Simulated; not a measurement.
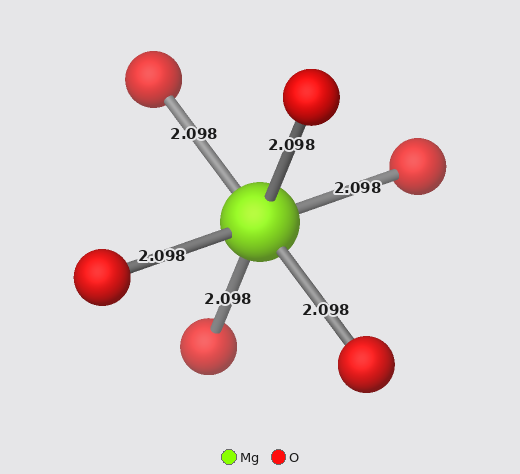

The surroundings of site Mg1 (at 0.333, 0.667, 0.167) in MgCdC$_{2}$O$_{6}$ (R-3), with bond lengths in Å.

Origin of the cell: the end point of a relaxation (final pressure about 1.9 GPa) with DFT, PAW plane waves, pbe.

```yaml
crystal:
  lattice:
    - [4.81371, 0.00000, 0.00000]
    - [-2.40685, 4.16879, 0.00000]
    - [0.00000, 0.00000, 15.76120]
  atoms:
    - { symbol: Cd, position: [0.00000, 0.00000, 0.00000] }
    - { symbol: Mg, position: [0.33333, 0.66667, 0.16667] }
    - { symbol: C, position: [0.66667, 0.33333, 0.08856] }
    - { symbol: C, position: [0.00000, 0.00000, 0.24477] }
    - { symbol: O, position: [0.94829, 0.36179, 0.08815] }
    - { symbol: O, position: [0.41350, 0.05171, 0.08815] }
    - { symbol: O, position: [0.63821, 0.58650, 0.08815] }
    - { symbol: O, position: [0.71838, 0.97155, 0.24519] }
    - { symbol: O, position: [0.25317, 0.28162, 0.24519] }
    - { symbol: O, position: [0.02845, 0.74683, 0.24519] }
    - { symbol: Cd, position: [0.66667, 0.33333, 0.33333] }
    - { symbol: Mg, position: [0.00000, 0.00000, 0.50000] }
    - { symbol: C, position: [0.33333, 0.66667, 0.42189] }
    - { symbol: C, position: [0.66667, 0.33333, 0.57811] }
    - { symbol: O, position: [0.61495, 0.69512, 0.42148] }
    - { symbol: O, position: [0.08017, 0.38505, 0.42148] }
    - { symbol: O, position: [0.30488, 0.91983, 0.42148] }
    - { symbol: O, position: [0.38505, 0.30488, 0.57852] }
    - { symbol: O, position: [0.91983, 0.61495, 0.57852] }
    - { symbol: O, position: [0.69512, 0.08017, 0.57852] }
    - { symbol: Cd, position: [0.33333, 0.66667, 0.66667] }
    - { symbol: Mg, position: [0.66667, 0.33333, 0.83333] }
    - { symbol: C, position: [0.00000, 0.00000, 0.75523] }
    - { symbol: C, position: [0.33333, 0.66667, 0.91144] }
    - { symbol: O, position: [0.28162, 0.02845, 0.75481] }
    - { symbol: O, position: [0.74683, 0.71838, 0.75481] }
    - { symbol: O, position: [0.97155, 0.25317, 0.75481] }
    - { symbol: O, position: [0.05171, 0.63821, 0.91185] }
    - { symbol: O, position: [0.58650, 0.94829, 0.91185] }
    - { symbol: O, position: [0.36179, 0.41350, 0.91185] }
```

Bond valence s = exp((R0 − d)/b), R0 fitted to published crystal structures with b = 0.37 Å; R0 in Å: Mg2+–O 1.677.

Calculate the bond-valence sum of Mg1 from the bonds drawn.

Answer. 6 × 0.321 = 1.92 v.u., against a formal valence of 2: a close match.

Further R0 (Å): Cd2+–O 1.893; C4+–O 1.387.

And over the whole structure?

Answer.
```
site              x, y, z  formal valence  bond-valence sum  difference
 Cd1  0.000, 0.000, 0.000              +2              1.99       -0.01
 Mg1  0.333, 0.667, 0.167              +2              2.00        0.00
  C1  0.667, 0.333, 0.089              +4              3.94       -0.06
  O1  0.948, 0.362, 0.088              −2              1.98       -0.02
```

These sums include all anions within 5 Å. The global instability index (root mean square of the differences over all atoms) is 0.03 v.u.: little strain. Cells relaxed with PBE tend to have slightly long bonds, which would lower such sums; a cell held at other lengths needn't follow.

The run behind this (10 atoms in its input) took 2 min of wall time on 2 threads of Arm Neoverse V1, with a peak memory of 0.48 GiB. Launch command: `dft run input.yaml --threads 2 --pin off --max-ram 3584MiB --backend cpu --events-out ev --progress --plain --runs-dir out`. The host was shared, so the time is rough. The program was a development build.
